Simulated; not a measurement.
Consider Ta$_{2}$Se.

The calculation's input:

```
crystal:
  lattice:
    - [3.375, 0.0, 0.0]
    - [0.0, 3.375, 0.0]
    - [0.0, 0.0, 9.832]
  atoms:
    - { symbol: Ta, position: [0.0, 0.5, 0.9224] }
    - { symbol: Ta, position: [0.5, 0.0, 0.0776] }
    - { symbol: Ta, position: [0.0, 0.5, 0.2447] }
    - { symbol: Ta, position: [0.5, 0.0, 0.7553] }
    - { symbol: Se, position: [0.0, 0.5, 0.6335] }
    - { symbol: Se, position: [0.5, 0.0, 0.3665] }
hamiltonian:
  xc: pbesol
  pseudopotentials: { kind: paw }
  dispersion: d4
kpoints:
  mp_grid: { grid: [8, 8, 3] }
scf:
  occupations: { method: fermi_dirac, width: 0.05 }
output:
  forces: true
  stress: true
  eigenvalues: true
  write_density: true
  write_potential: true
  elf: true
  volumetric_format: npy
relax:
  f_tol: 0.01
  max_steps: 40
  cell: { stress_tol: 0.05 }
```

Run with:

```sh
dft run input.yaml --threads 2 --pin off --max-ram 5632MiB --backend cpu --events-out ev --progress --plain --runs-dir out
```

Below, planes, directions and counts refer to the conventional cell (a = 3.35 Å, b = 3.35 Å, c = 9.62 Å, α = 90.00°, β = 90.00°, γ = 90.00°).

The fields are those of the run's last geometry, not of the input's.

Space group P4/nmm.

Theory: Kohn-Sham DFT of a periodic cell, PBEsol with D4, built-in PAW.

Predict the valence pseudo-density and electron localisation function between the atoms.

Ta–Se (2.65 Å): ρ at the midpoint is about 0.41 e/Å³; the ELF is about 0.40 at the midpoint.
Ta–Ta (2.80 Å): ρ is about 0.34 e/Å³ halfway; the ELF is about 0.30 at the midpoint.
Ta–Se (2.82 Å): the density is about 0.28 e/Å³ at the midpoint; the ELF is about 0.25 at the midpoint.
Ta–Ta (2.88 Å): ρ at the midpoint is about 0.31 e/Å³; the ELF is about 0.35 at the midpoint.

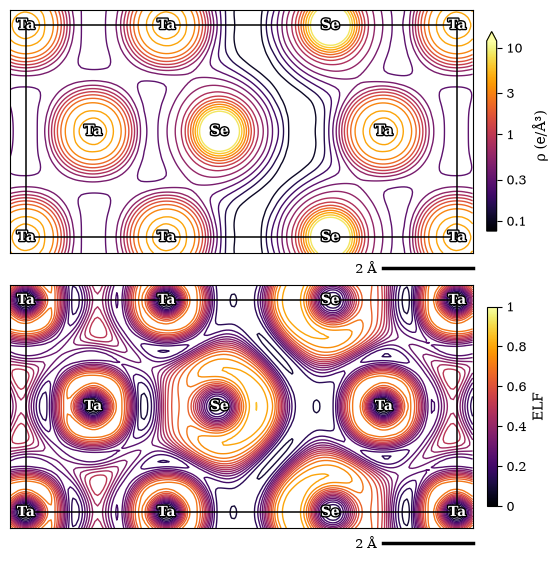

Computed valence pseudo-density and electron localisation function on the (110) plane of the conventional cell, in this order. 

The density is the valence pseudo-density of a PAW calculation; it isn't the true density close to the nuclei.

Time and hardware: the PBEsol+D4 cell relaxation behind this (6 atoms in its input) took 1.8 min on 2 threads of Intel Xeon at 2.5 GHz (Skylake/Cascade Lake), with a peak memory of 0.53 GiB. The host was shared with other jobs. The program was a development build.
